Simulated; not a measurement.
## PdTe: 5 runs along one coordinate

System: PdTe (P1, 4 atoms in the cell).
Method: DFT PBEsol, scalar-relativistic, plane waves, PAW, no spin polarisation.

The 5 runs differ only in the geometry, by a shift of atoms along one path in a fixed cell. The shift s is measured from run 3: Pd3 moves along the Cartesian direction (0.00, 0.00, 1.00). The structure derives from an entry of the Crystallography Open Database.

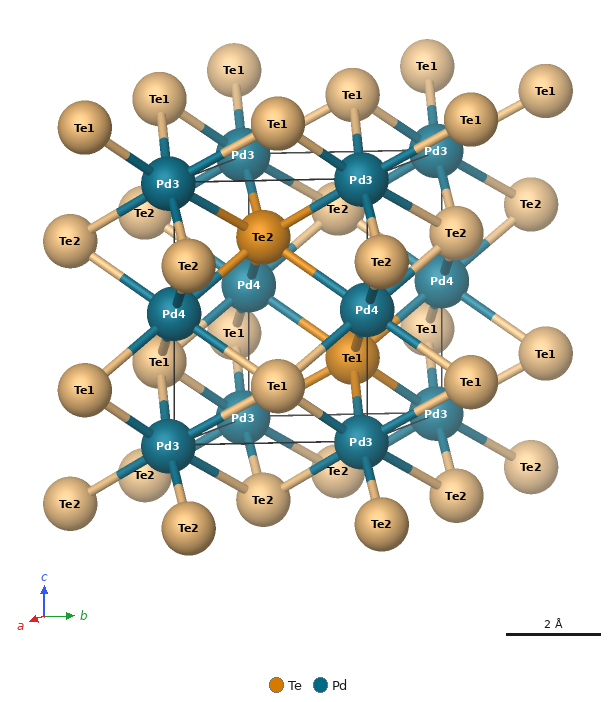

Figure 1. The structure of run 3 (ball-and-stick view of the cell of the calculation, set on other vectors, seen slightly off an axis; neighbours outside the cell are drawn fainter; atoms are numbered from 1 in the order of the input). An atom can appear more than once, as a periodic image.

## Input of run 3
```yaml
crystal:
  lattice:
    - [4.1520982337, 0.0, 0.0]
    - [-2.0760491169, 3.5958225494, 0.0]
    - [0.0, 0.0, 5.6719]
  atoms:
    - { symbol: Te, position: [0.3333333333, 0.6666666667, 0.25] }
    - { symbol: Te, position: [0.6666666667, 0.3333333333, 0.75] }
    - { symbol: Pd, position: [-0.0537248884, -0.039329348, 0.0] }
    - { symbol: Pd, position: [0.0, 0.0, 0.5] }
basis:
  ecutwfc: 420
kpoints:
  mp_grid: { grid: [12, 12, 8] }
hamiltonian:
  xc: pbesol
scf:
  occupations: { method: gaussian, width: 0.15 }
output:
  forces: true
  stress: true
  eigenvalues: true
```

Command:
```bash
dft run input.yaml --threads 1 --pin off --max-ram 2560MiB --backend cpu --events-out ev --progress --plain --runs-dir out
```

Lattice vectors (Å) and fractional positions of run 3:
```
   4.152098    0.000000    0.000000
  -2.076049    3.595823    0.000000
   0.000000    0.000000    5.671900
Te  0.333333  0.666667  0.250000
Te  0.666667  0.333333  0.750000
Pd -0.053725 -0.039329  0.000000
Pd  0.000000  0.000000  0.500000
```

Run 4 differs from it as follows:
```diff
-    - { symbol: Pd, position: [-0.0537248884, -0.039329348, 0.0] }
+    - { symbol: Pd, position: [-0.0537248884, -0.039329348, 0.0176307763] }
```

## Results, with one run withheld

```csv
run,shift s of Pd3 (Å),"free energy per atom, from the lowest run given (meV)",pressure (GPa),force along the path (eV/Å)
1,−0.2000,38.15,1.13,1.618
2,−0.1000,8.81,0.20,0.750
3,0.0000,0.00,−0.09,−0.038
4,0.1000,?,?,?
5,0.2000,42.03,1.22,−1.696
```

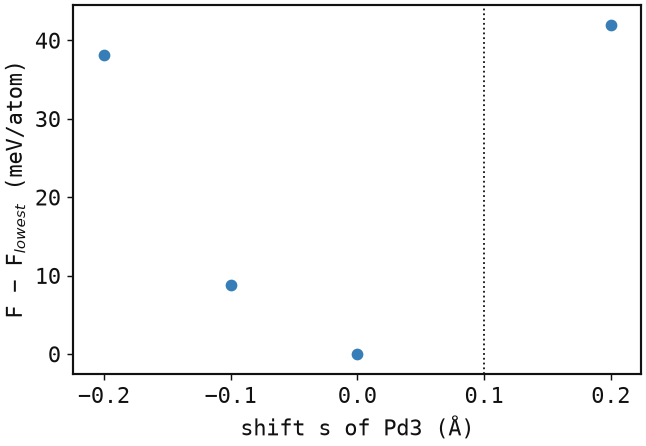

Figure 2. Free energy per atom of the runs given; the dotted line marks run 4.

Fit the runs given and predict run 4.

A quadratic polynomial in the coordinate, fitted to the 4 runs given, misses them by at most 0.14 meV per atom. With x = s + 0.0250, it reads F = 0.27506 − 40.346 x + 1004.5 x² (meV per atom). At run 4 it gives 10.93 meV per atom, and the run itself gives 10.73. The slope of the fit gives a force −dF/ds of −0.843 eV/Å along the path (summed over the atoms that move), and the printed forces give −0.827 eV/Å. The fit has its minimum at s = −0.0049 Å.

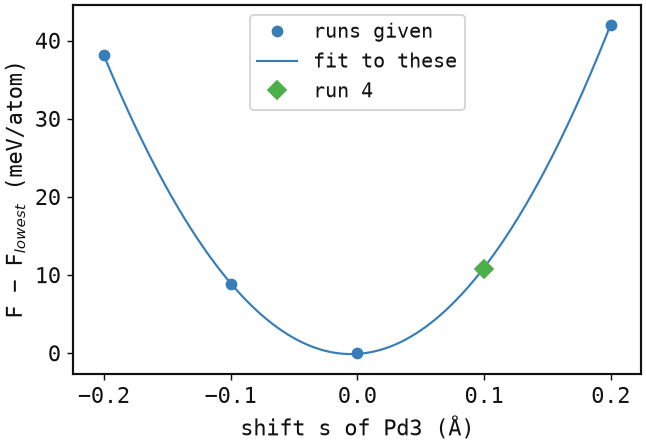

Figure 3. The fit and the withheld run.

## Output, shortened to warnings, some set-up lines, iterations and results (run 4)
```
Basis set: ecut = 420 eV, 1645 PW (Γ), exchange–correlation on 60×60×80 points (8 copies of the dense FFT grid, shifted against one another)
Symmetry: 1 space group operations
k-points: 580 of 1152 (time reversal used)
Initial density: superposition of atomic densities (neutral atoms: chi_scale 0, normalization atom), corrected by the library's trained network
[...]
SCF iter   1: F=—  HF=-27617.755912 eV  |F-HF|=—  |Δ(HF+E_count)|=         —  Δρ=8.80e-3  dr2=7.28e-2  ethr=1.77e-3  ⟨swp⟩=7.2  Hψ=97306  notcnv=0
SCF iter   2: F=—  HF=-27617.748341 eV  |F-HF|=—  |Δ(HF+E_count)|=   7.57e-3  Δρ=6.15e-3  dr2=2.48e-2  ethr=1.07e-4  ⟨swp⟩=2.0  Hψ=48487  notcnv=0  defer=88
SCF iter   3: F=—  HF=-27617.740631 eV  |F-HF|=—  |Δ(HF+E_count)|=   7.71e-3  Δρ=9.10e-4  dr2=7.76e-4  ethr=3.65e-5  ⟨swp⟩=2.0  Hψ=41360  notcnv=0  defer=88
SCF iter   4: F=—  HF=-27617.740489 eV  |F-HF|=—  |Δ(HF+E_count)|=   1.43e-4  Δρ=1.31e-4  dr2=1.92e-5  ethr=1.14e-6  ⟨swp⟩=2.0  Hψ=30154  notcnv=0  defer=88
SCF iter   5: F=—  HF=-27617.740490 eV  |F-HF|=—  |Δ(HF+E_count)|=   1.56e-6  Δρ=4.23e-5  dr2=1.29e-6  ethr=2.82e-8  ⟨swp⟩=2.6  Hψ=44419  notcnv=0  defer=88
SCF iter   6: F=-27617.740490 eV  HF=-27617.740490 eV  |F-HF|=8.21e-9  |Δ(HF+E_count)|=   4.87e-8  Δρ=7.98e-6  dr2=2.98e-8  ethr=1.47e-10  ⟨swp⟩=9.9  Hψ=114792  notcnv=0
SCF 1 converged in 6 iterations: F = -27617.740490 eV  dr2 = 2.98e-8
SCF converged after 6 iterations
Free energy (F): -27617.740490 eV
Harris-Foulkes:  -27617.740490 eV  (|F-HF|=8.21e-9)
Internal energy: -27617.716325 eV  (E = F + TS)
E sigma→0 (E₀):  -27617.728407 eV
Entropy (-TS):   -0.024166 eV (-6.041 meV/atom)
Fermi energy:    14.817819 eV
--- Per-component energies (eV) ---
  E_band       = -828.506490
  E_kinetic    = 1393.964371
  E_local      = -6557.931990  (includes V_loc(G=0)·N_el)
  E_nonlocal   = -175.393981
  E_hartree    = 3283.537184
  E_xc         = -583.857718
  E_vxc        = -633.072540  (∫ρ·V_xc dr)
  E_paw        = -16541.484365  (= ΣΔE_a)
  E_vpaw       = -1423.148903  (= ΣTr[D̂ρ^β])
  E_aug_tail   = 0.000065  (compensation charges beyond the density's cutoff)
  E_ewald      = -8437.904569
  E_core_change = 1.354679  (= ΣΔE_core)
  E_smearing   = -0.024166  (= −TS)
  E_closure    = 0.000000  (closes the sum)
  Σ components = -27617.740490   (vs F -27617.740490, Δ=0.00e0)
--- Forces (eV/Å), atoms counted from 1 ---
  atom   1  Te    -0.53852358    -0.39622936     0.36946081
  atom   2  Te    -0.12989423    -0.19205409     0.01024444
  atom   3  Pd     0.57998156     0.49782732    -0.82715699
  atom   4  Pd     0.08843664     0.09046117     0.44743155
  max |Σ_I F_I| component: 2.02e-5 eV/Å
--- Stress (GPa, compression-positive) ---
        1.099225       0.779314      -1.067593
        0.779314       0.068507      -0.320469
       -1.067591      -0.320468      -0.433390
  P = ⅓ Tr σ = 0.2448 GPa (2.448 kbar)
```

Cost: 5 timed runs behind this (PBEsol single point; inputs of 4 atoms) needed 2.7 to 2.9 min of wall time each (median 2.8 min), on one thread of Arm Neoverse V1. The hosts were shared, so the times are rough. The program was a development build.
